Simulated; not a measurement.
Al$_{23}$BN$_{24}$: geometry relaxation (part 1 of 3)

System: Al$_{23}$BN$_{24}$ (defect cell, 48 atoms in the cell).
Method: DFT PBE, scalar-relativistic, plane waves, PAW, no spin polarisation.

The structure derives from a Materials Project entry. It belongs to a series of runs on one base structure; here: B on a Al site (b), charge +0, atoms relaxed at the host's cell.

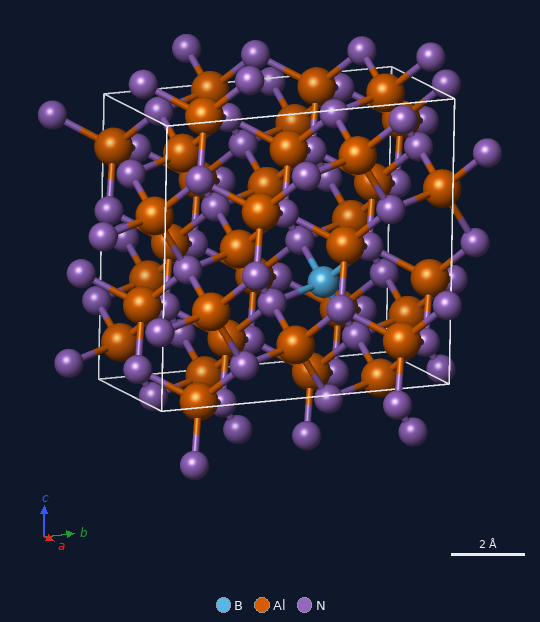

**Figure 1.** The structure as given in the input (ball-and-stick view of the cell of the calculation, seen slightly off an axis; bonded neighbours outside the cell are drawn too). An atom can appear more than once, as a periodic image.

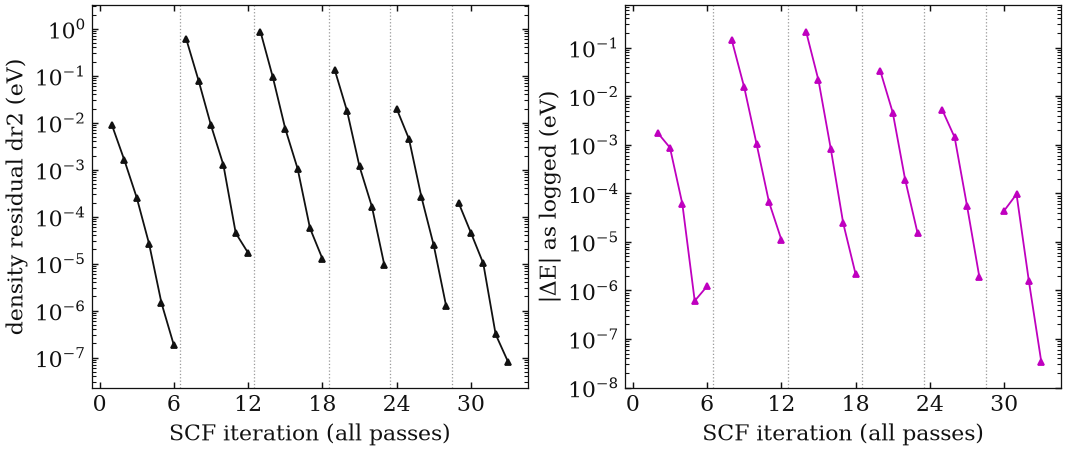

**Figure 2.** Convergence of the self-consistent field: density residual dr2 and size of the energy change against the SCF iteration. The dotted lines part the SCF passes of the relaxation: geometry steps, rejected trials and re-solves on a re-selected basis. The 6 passes take 5 to 6 iterations each, 33 in all.

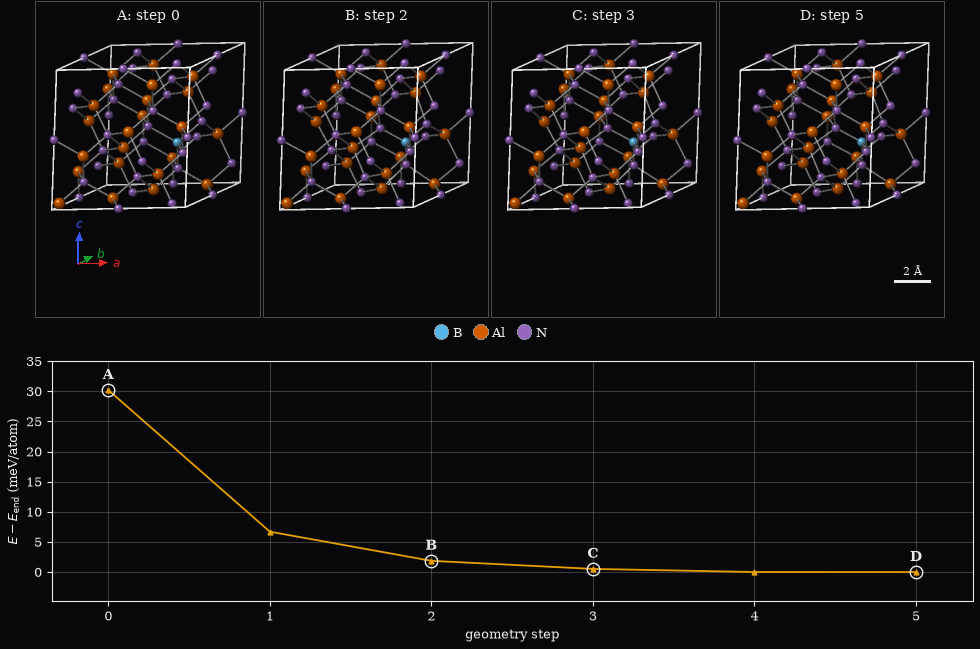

**Figure 3.** Frames of the relaxation (ball-and-stick view of the cell of the calculation (origin shifted), seen slightly off an axis) above the curves, on which the letters mark them (the first geometry is step 0 here and step 1 in the log).

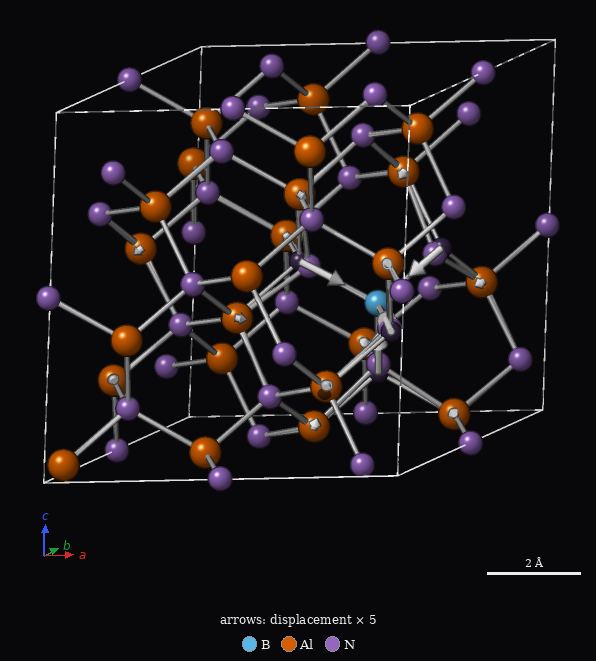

**Figure 4.** Start (faint) and end (solid) with the displacements as white arrows, magnified 5 times (ball-and-stick view of the cell of the calculation (origin shifted), seen slightly off an axis). The energy falls by 30.2 meV per atom in 5 geometry steps. Largest force component: 2.5 eV/Å at the start, 0.009 eV/Å at the end. The largest moves, 0.23 Å, are those of N37, N40 and N47. Largest moves by element: N 0.23 Å, Al 0.06 Å, B 0.04 Å. The cell doesn't change. Distances before and after: B1–N25 1.915 → 1.675 Å, B1–N37 1.902 → 1.688 Å, Al11–N47 1.902 → 1.957 Å, Al21–N40 1.915 → 1.961 Å. Among the angles that change: Al7–N47–Al22 108.2° → 102.2°, B1–N47–Al22 108.2° → 114.1°, Al7–N47–Al11 110.7° → 105.2°. (Atoms are counted from 1 in the order of the input.)

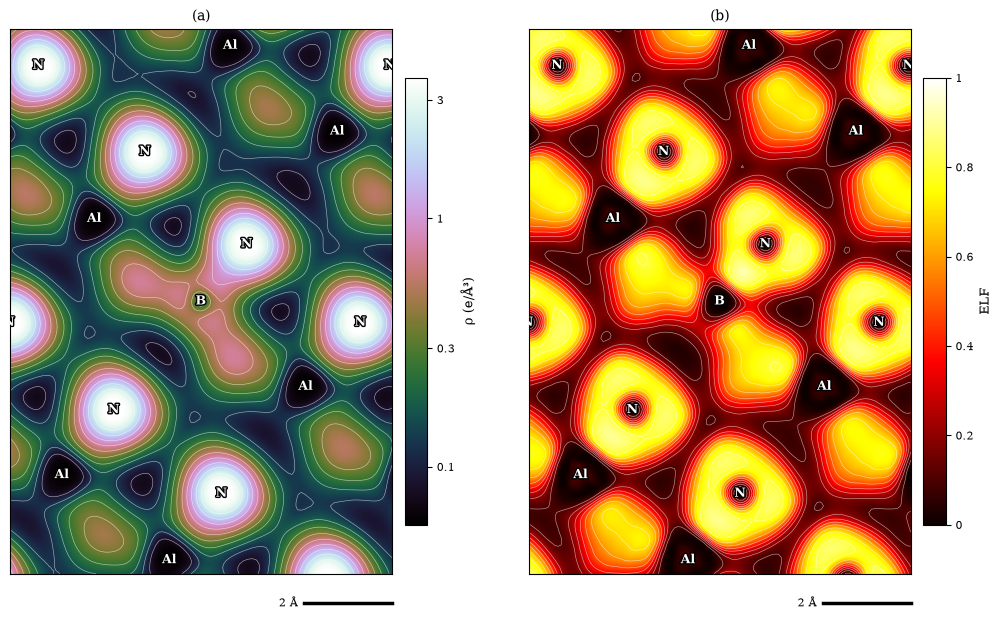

**Figure 5.** (a) valence electron density; (b) electron localisation function on the (11̄0) plane of the calculation cell. B–N (1.67 Å): ρ at the midpoint is about 1.1 e/Å³; the ELF peaks at about 0.90 between the atoms (a polar covalent bond). Al–N (1.91 Å): ρ at the midpoint is about 0.66 e/Å³; the ELF peaks at about 0.90 between the atoms (a shared but strongly polarised pair). Away from the nuclei the density in this plane falls to 0.07 e/Å³ at its lowest. The fields are those of the smooth PAW valence density.

The input and output of the run follow.

### Input
```yaml
crystal:
  lattice:
    - [-6.2604168393, 0.0, 5.0180433211]
    - [3.1302084196, -5.4216800211, 5.0180433211]
    - [3.1302084196, 5.4216800211, 5.0180433211]
  atoms:
    - { symbol: B, position: [0.499744742, 0.6664114086, 0.3330780753] }
    - { symbol: Al, position: [0.8330780753, 0.999744742, 0.6664114086] }
    - { symbol: Al, position: [0.6664114086, 0.3330780753, 0.499744742] }
    - { symbol: Al, position: [0.1664114086, 0.8330780753, 0.499744742] }
    - { symbol: Al, position: [0.999744742, 0.1664114086, 0.3330780753] }
    - { symbol: Al, position: [0.3330780753, 0.499744742, 0.6664114086] }
    - { symbol: Al, position: [0.6664114086, 0.8330780753, 0.999744742] }
    - { symbol: Al, position: [0.499744742, 0.1664114086, 0.8330780753] }
    - { symbol: Al, position: [0.8330780753, 0.499744742, 0.1664114086] }
    - { symbol: Al, position: [0.999744742, 0.6664114086, 0.8330780753] }
    - { symbol: Al, position: [0.3330780753, 0.999744742, 0.1664114086] }
    - { symbol: Al, position: [0.1664114086, 0.3330780753, 0.999744742] }
    - { symbol: Al, position: [0.8330780753, 0.6664114086, 0.499744742] }
    - { symbol: Al, position: [0.1664114086, 0.999744742, 0.8330780753] }
    - { symbol: Al, position: [0.999744742, 0.3330780753, 0.6664114086] }
    - { symbol: Al, position: [0.499744742, 0.8330780753, 0.6664114086] }
    - { symbol: Al, position: [0.3330780753, 0.1664114086, 0.499744742] }
    - { symbol: Al, position: [0.6664114086, 0.499744742, 0.8330780753] }
    - { symbol: Al, position: [0.999744742, 0.8330780753, 0.1664114086] }
    - { symbol: Al, position: [0.8330780753, 0.1664114086, 0.999744742] }
    - { symbol: Al, position: [0.1664114086, 0.499744742, 0.3330780753] }
    - { symbol: Al, position: [0.3330780753, 0.6664114086, 0.999744742] }
    - { symbol: Al, position: [0.6664114086, 0.999744742, 0.3330780753] }
    - { symbol: Al, position: [0.499744742, 0.3330780753, 0.1664114086] }
    - { symbol: "N", position: [0.6269219247, 0.7935885914, 0.460255258] }
    - { symbol: "N", position: [0.960255258, 0.1269219247, 0.7935885914] }
    - { symbol: "N", position: [0.7935885914, 0.460255258, 0.6269219247] }
    - { symbol: "N", position: [0.2935885914, 0.960255258, 0.6269219247] }
    - { symbol: "N", position: [0.1269219247, 0.2935885914, 0.460255258] }
    - { symbol: "N", position: [0.460255258, 0.6269219247, 0.7935885914] }
    - { symbol: "N", position: [0.7935885914, 0.960255258, 0.1269219247] }
    - { symbol: "N", position: [0.6269219247, 0.2935885914, 0.960255258] }
    - { symbol: "N", position: [0.960255258, 0.6269219247, 0.2935885914] }
    - { symbol: "N", position: [0.1269219247, 0.7935885914, 0.960255258] }
    - { symbol: "N", position: [0.460255258, 0.1269219247, 0.2935885914] }
    - { symbol: "N", position: [0.2935885914, 0.460255258, 0.1269219247] }
    - { symbol: "N", position: [0.6269219247, 0.460255258, 0.2935885914] }
    - { symbol: "N", position: [0.960255258, 0.7935885914, 0.6269219247] }
    - { symbol: "N", position: [0.7935885914, 0.1269219247, 0.460255258] }
    - { symbol: "N", position: [0.2935885914, 0.6269219247, 0.460255258] }
    - { symbol: "N", position: [0.1269219247, 0.960255258, 0.2935885914] }
    - { symbol: "N", position: [0.460255258, 0.2935885914, 0.6269219247] }
    - { symbol: "N", position: [0.7935885914, 0.6269219247, 0.960255258] }
    - { symbol: "N", position: [0.6269219247, 0.960255258, 0.7935885914] }
    - { symbol: "N", position: [0.960255258, 0.2935885914, 0.1269219247] }
    - { symbol: "N", position: [0.1269219247, 0.460255258, 0.7935885914] }
    - { symbol: "N", position: [0.460255258, 0.7935885914, 0.1269219247] }
    - { symbol: "N", position: [0.2935885914, 0.1269219247, 0.960255258] }
  host:
    lattice:
      - [3.1302084196, 0.0, 0.0]
      - [-1.5651042098, 2.7108400105, 0.0]
      - [0.0, 0.0, 5.0180433211]
    atoms:
      - { symbol: Al, position: [0.6666666667, 0.3333333333, 0.4992342259] }
      - { symbol: Al, position: [0.3333333333, 0.6666666667, 0.9992342259] }
      - { symbol: "N", position: [0.6666666667, 0.3333333333, 0.8807657741] }
      - { symbol: "N", position: [0.3333333333, 0.6666666667, 0.3807657741] }
basis:
  ecutwfc: 420
  xc_grid: 2
kpoints:
  mp_grid: { grid: [2, 2, 2], shift: [0.5, 0.5, 0.5] }
hamiltonian:
  xc: pbe
scf:
  occupations: { method: gaussian, width: 0.01 }
output:
  forces: true
  stress: false
  eigenvalues: true
  charged_corrections:
    defect_position: [0.49974474, 0.66641141, 0.33307808]
    epsilon: [[8.2951, 0.0, 0.0], [0.0, 8.2951, 0.0], [0.0, 0.0, 9.8367]]
  write_density: true
  write_potential: true
  elf: true
  volumetric_format: npy
relax:
  adjacent_minimum: "off"
  f_tol: 0.025
  max_steps: 45
```

Launched with:
```bash
dft run input.yaml --threads 4 --pin off --max-ram 10240MiB --backend cpu --events-out ev --progress --plain --runs-dir out
```

### Log
```
Engine: dft, x86_64-unknown-linux-gnu
Pseudopotentials: kind: paw
Pseudopotential: B, paw, valence charge 3, recommended cutoff 420 eV (normal), B.paw
Pseudopotential: Al, paw, valence charge 3, recommended cutoff 420 eV (normal), Al.paw
Pseudopotential: N, paw, valence charge 5, recommended cutoff 420 eV (normal), N.paw
Functional definition: PBE
  parameter kappa = 0.804
  parameter beta = 0.06672455060314922
  exchange = pbe_x(kappa = kappa, mu = beta*pi^2/3)
  correlation = pbe_c(beta = beta)
Crystal: 48 atoms, lattice volume = 510.967 Å³
Basis set: ecut = 420 eV, 9983 PW (Γ), exchange–correlation on 108×108×108 points (8 copies of the dense FFT grid, shifted against one another)
Bands: 144, of which v1, the nominal top of the filled ones, is band 96 counted from 1 (95 counted from 0)
Symmetry: 3 space group operations
Space group: R3 (ITA 146), of the structure as read, at distance tolerance 8.0e-5 Å
k-points: 2 of 8 (time reversal used)
Non-local potential: B, projectors of the file, l = 0: 2, l = 1: 2, l = 2: 1
Non-local potential: Al, projectors of the file, l = 0: 2, l = 1: 2, l = 2: 1
Non-local potential: N, projectors of the file, l = 0: 2, l = 1: 2, l = 2: 1
PAW form: soft (Blöchl's): semilocal exchange-correlation on the pseudo side does not see the compensation charge
PAW one-centre angular grid: B, 110 points (default); XC on 64 Gauss nodes
PAW one-centre angular grid: Al, 110 points (default); XC on 64 Gauss nodes
PAW one-centre angular grid: N, 110 points (default); XC on 64 Gauss nodes
Initial density: superposition of atomic densities (neutral atoms: chi_scale 0, normalization atom), corrected by the library's trained network
Initial wavefunctions: pseudopotential atomic-orbital guess
Functional: x = pbe(κ = 0.804, μ = 0.2195149727645171), c = pbe(β = 0.06672455060314922)
SCF iter   1: F=—  HF=-21796.766207 eV  |F-HF|=—  |Δ(HF+E_count)|=         —  Δρ=1.10e-3  dr2=8.86e-3  ethr=1.77e-3  ⟨swp⟩=6.0  Hψ=1312  notcnv=0  defer=33
preconditioner: auto → Resta (q_TF=auto, 2.318 Å⁻¹)  ε∞=4.1  [insulator: Δε(μ)=4.644 eV  Ē_g=12.874 eV  σ=0.010 eV  W_gap=1.00  n_scr=92 (ndim 8)  ℏωp=22.8 eV  f_vac=0.000  D(μ)=0.00/eV (n_scr^D=0)  ε∞_Penn≈4.1]
SCF iter   2: F=—  HF=-21796.764438 eV  |F-HF|=—  |Δ(HF+E_count)|=   1.77e-3  Δρ=5.86e-4  dr2=1.60e-3  ethr=4.61e-6  ⟨swp⟩=2.5  Hψ=537  notcnv=0  defer=85
SCF iter   3: F=—  HF=-21796.765309 eV  |F-HF|=—  |Δ(HF+E_count)|=   8.71e-4  Δρ=2.11e-4  dr2=2.54e-4  ethr=8.31e-7  ⟨swp⟩=2.0  Hψ=358  notcnv=0  defer=85
SCF iter   4: F=—  HF=-21796.765369 eV  |F-HF|=—  |Δ(HF+E_count)|=   6.05e-5  Δρ=7.40e-5  dr2=2.64e-5  ethr=1.32e-7  ⟨swp⟩=2.0  Hψ=348  notcnv=0  defer=85
iter 5 did not close the SCF: its close was put off for the readings that it lacked (scf_convergence_deferred on its scf_iter line)
SCF iter   5: F=-21796.765370 eV  HF=-21796.765369 eV  |F-HF|=9.50e-7  |Δ(HF+E_count)|=   6.08e-7  Δρ=2.06e-5  dr2=1.45e-6  ethr=1.37e-8  ⟨swp⟩=2.0  Hψ=359  notcnv=0  defer=85
SCF iter   6: F=-21796.765370 eV  HF=-21796.765370 eV  |F-HF|=7.73e-8  |Δ(HF+E_count)|=   1.22e-6  Δρ=6.60e-6  dr2=1.84e-7  ethr=7.56e-10  ⟨swp⟩=16.0  Hψ=2317  notcnv=0
SCF 1 converged in 6 iterations: F = -21796.765370 eV  dr2 = 1.84e-7
  greatest PAW one-centre occupation: 0.787 electrons in one spin orbital (limit 2), on the N atom at site 38 (counted from 0), in its partial waves of l = 0
relax step   1: F+E_penalty+E_count = -21796.76536975 eV  Δ(F+E_penalty+E_count) = +0.000e0 eV  max|allowed force component| = 2.548e0 eV/Å  Δτ_max = 0.0000 Å  (6 SCF iters, dr2 threshold 1.56e-5 eV, accepted)
Initial density: handed on by an earlier stage of this run
Initial wavefunctions: those handed on with the density
iter 1 solved again at ethr=3.15e-4 eV; its pass at ethr=3.10e-3 eV (dr2=6.04e-1 eV) is discarded
SCF iter   1: F=—  HF=-21798.051377 eV  |F-HF|=—  |Δ(HF+E_count)|=         —  Δρ=1.01e-2  dr2=6.07e-1  ethr=3.15e-4  ⟨swp⟩=1.0  Hψ=1014  notcnv=0  defer=86
preconditioner: auto → Resta (q_TF=auto, 2.318 Å⁻¹)  ε∞=4.1  [insulator: Δε(μ)=4.874 eV  Ē_g=12.922 eV  σ=0.010 eV  W_gap=1.00  n_scr=92 (ndim 8)  ℏωp=22.8 eV  f_vac=0.000  D(μ)=0.00/eV (n_scr^D=0)  ε∞_Penn≈4.1]
SCF iter   2: F=—  HF=-21797.910231 eV  |F-HF|=—  |Δ(HF+E_count)|=   1.41e-1  Δρ=4.03e-3  dr2=7.85e-2  ethr=3.15e-4  ⟨swp⟩=2.0  Hψ=356  notcnv=0  defer=86
SCF iter   3: F=—  HF=-21797.895024 eV  |F-HF|=—  |Δ(HF+E_count)|=   1.52e-2  Δρ=1.45e-3  dr2=8.79e-3  ethr=4.09e-5  ⟨swp⟩=2.0  Hψ=464  notcnv=0  defer=86
SCF iter   4: F=—  HF=-21797.893992 eV  |F-HF|=—  |Δ(HF+E_count)|=   1.03e-3  Δρ=4.60e-4  dr2=1.27e-3  ethr=4.58e-6  ⟨swp⟩=2.0  Hψ=403  notcnv=0  defer=86
SCF iter   5: F=—  HF=-21797.893926 eV  |F-HF|=—  |Δ(HF+E_count)|=   6.61e-5  Δρ=1.05e-4  dr2=4.47e-5  ethr=5.21e-8  ⟨swp⟩=19.5  Hψ=2715  notcnv=0
SCF iter   6: F=-21797.893925 eV  HF=-21797.893937 eV  |F-HF|=1.23e-5  |Δ(HF+E_count)|=   1.11e-5  Δρ=5.80e-5  dr2=1.69e-5  ethr=2.33e-8  ⟨swp⟩=12.0  Hψ=2279  notcnv=0
SCF 2 converged in 6 iterations: F = -21797.893925 eV  dr2 = 1.69e-5
  greatest PAW one-centre occupation: 0.787 electrons in one spin orbital (limit 2), on the N atom at site 35 (counted from 0), in its partial waves of l = 0
relax step   2: F+E_penalty+E_count = -21797.89392476 eV  Δ(F+E_penalty+E_count) = -1.129e0 eV  max|allowed force component| = 1.571e0 eV/Å  Δτ_max = 0.1356 Å  (6 SCF iters, dr2 threshold 1.00e-4 eV, accepted)
SCF iter   1: F=—  HF=-21798.361335 eV  |F-HF|=—  |Δ(HF+E_count)|=         —  Δρ=1.01e-2  dr2=8.65e-1  ethr=2.89e-3  ⟨swp⟩=4.0  Hψ=670  notcnv=0  defer=83
preconditioner: auto → Resta (q_TF=auto, 2.318 Å⁻¹)  ε∞=4.1  [insulator: Δε(μ)=4.793 eV  Ē_g=12.932 eV  σ=0.010 eV  W_gap=1.00  n_scr=92 (ndim 8)  ℏωp=22.8 eV  f_vac=0.000  D(μ)=0.00/eV (n_scr^D=0)  ε∞_Penn≈4.1]
SCF iter   2: F=—  HF=-21798.148350 eV  |F-HF|=—  |Δ(HF+E_count)|=   2.13e-1  Δρ=3.94e-3  dr2=9.24e-2  ethr=4.51e-4  ⟨swp⟩=2.0  Hψ=420  notcnv=0  defer=86
SCF iter   3: F=—  HF=-21798.127103 eV  |F-HF|=—  |Δ(HF+E_count)|=   2.12e-2  Δρ=1.36e-3  dr2=7.48e-3  ethr=4.81e-5  ⟨swp⟩=2.5  Hψ=364  notcnv=0  defer=86
SCF iter   4: F=—  HF=-21798.126298 eV  |F-HF|=—  |Δ(HF+E_count)|=   8.05e-4  Δρ=4.65e-4  dr2=1.05e-3  ethr=3.89e-6  ⟨swp⟩=2.5  Hψ=421  notcnv=0  defer=86
SCF iter   5: F=—  HF=-21798.126322 eV  |F-HF|=—  |Δ(HF+E_count)|=   2.40e-5  Δρ=1.06e-4  dr2=5.66e-5  ethr=5.21e-8  ⟨swp⟩=21.0  Hψ=3010  notcnv=0
SCF iter   6: F=-21798.126316 eV  HF=-21798.126324 eV  |F-HF|=8.30e-6  |Δ(HF+E_count)|=   2.16e-6  Δρ=5.15e-5  dr2=1.28e-5  ethr=2.95e-8  ⟨swp⟩=12.0  Hψ=2290  notcnv=0
SCF 3 converged in 6 iterations: F = -21798.126316 eV  dr2 = 1.28e-5
  greatest PAW one-centre occupation: 0.788 electrons in one spin orbital (limit 2), on the N atom at site 35 (counted from 0), in its partial waves of l = 0
relax step   3: F+E_penalty+E_count = -21798.12631614 eV  Δ(F+E_penalty+E_count) = -2.324e-1 eV  max|allowed force component| = 1.158e0 eV/Å  Δτ_max = 0.1534 Å  (6 SCF iters, dr2 threshold 1.00e-4 eV, accepted)
```

A run of the PBE relaxation behind this (48 atoms in its input) took 48 s of wall time on 4 threads of Arm Neoverse V2, with a peak memory of 1 GiB. The machine was shared with other jobs. The program was a development build.
